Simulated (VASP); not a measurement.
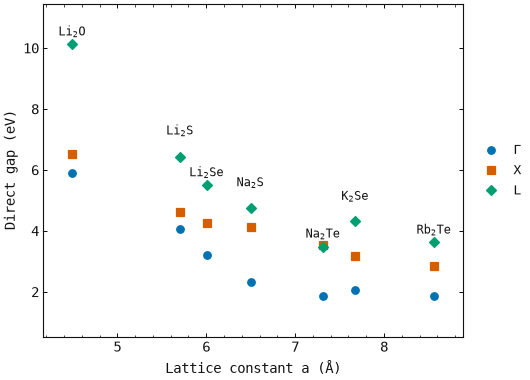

Direct gap at each named k point, for seven antifluorite-type crystals against the lattice constant, each in its database cell. All by VASP with LDA, without spin-orbit coupling, no moments; potentials: VASP PAW LDA potentials, release 64 (Li_sv, O) (Li₂O); VASP PAW LDA potentials, release 64 (Li_sv, S) (Li₂S); VASP PAW LDA potentials, release 54 (Se, Li_sv) (Li₂Se); VASP PAW LDA potentials, release 64 (Na_pv, S) (Na₂S); VASP PAW LDA potentials, release 64 (Na_pv, Te) (Na₂Te); VASP PAW LDA potentials, release 64 (Se, K_sv) (K₂Se); VASP PAW LDA potentials, release 64 (Rb_sv, Te) (Rb₂Te).

Does the value at Γ follow the lattice constant?

Loosely: it tends to fall by about 1.0 eV per Å (correlation −0.91). More than one element changes from compound to compound, so size isn't the only cause. The lowest value is 1.85 eV (Na₂Te) and the highest 5.89 eV (Li₂O).

| compound | a (Å) | k mesh | Γ (eV) | X (eV) | L (eV) | smallest gap found (eV) |
| --- | --- | --- | --- | --- | --- | --- |
| Li₂O | 4.494 | 8×8×8 | 5.89 | 6.52 | 10.14 | 4.94 |
| Li₂S | 5.706 | 6×6×6 | 4.05 | 4.63 | 6.44 | 3.17 |
| Li₂Se | 6.005 | 8×8×8 | 3.21 | 4.27 | 5.51 | 2.81 |
| Na₂S | 6.498 | 6×6×6 | 2.31 | 4.14 | 4.76 | 2.31 |
| Na₂Te | 7.314 | 8×8×8 | 1.85 | 3.52 | 3.47 | 1.85 |
| K₂Se | 7.676 | 6×6×6 | 2.05 | 3.19 | 4.31 | 1.91 |
| Rb₂Te | 8.562 | 4×4×4 | 1.87 | 2.84 | 3.63 | 1.66 |

LDA, GGA and most meta-GGA functionals understate gaps. Spin-orbit coupling is left out, which matters for Te and Se. Li₂O, Li₂S and Na₂Te: the cell was derived from a database entry in an earlier step, so it needn't be the measured one. Na₂S: the cell comes from a database of computed structures, and whether it is the stable form of this composition wasn't checked. Rb₂Te: the cell comes from a database of computed structures, and whether it is the stable form of this composition wasn't checked. The cell was derived from a database entry in an earlier step, so it needn't be the measured one. The cells aren't all at rest for this functional, so they lie at different pressures. In Li₂O, Li₂S, Li₂Se, K₂Se and Rb₂Te the smallest gap is indirect or lies off these points.

Time and hardware: 7 timed runs behind this (LDA single point; inputs of 3 atoms) took 7.6 to 44 s of wall time each (median 26 s), on one MPI rank of various Intel Xeon processors. Launch command: `mpirun -np 1 vasp_std > vasp.out`. The hosts were shared with other jobs, which can slow a run.
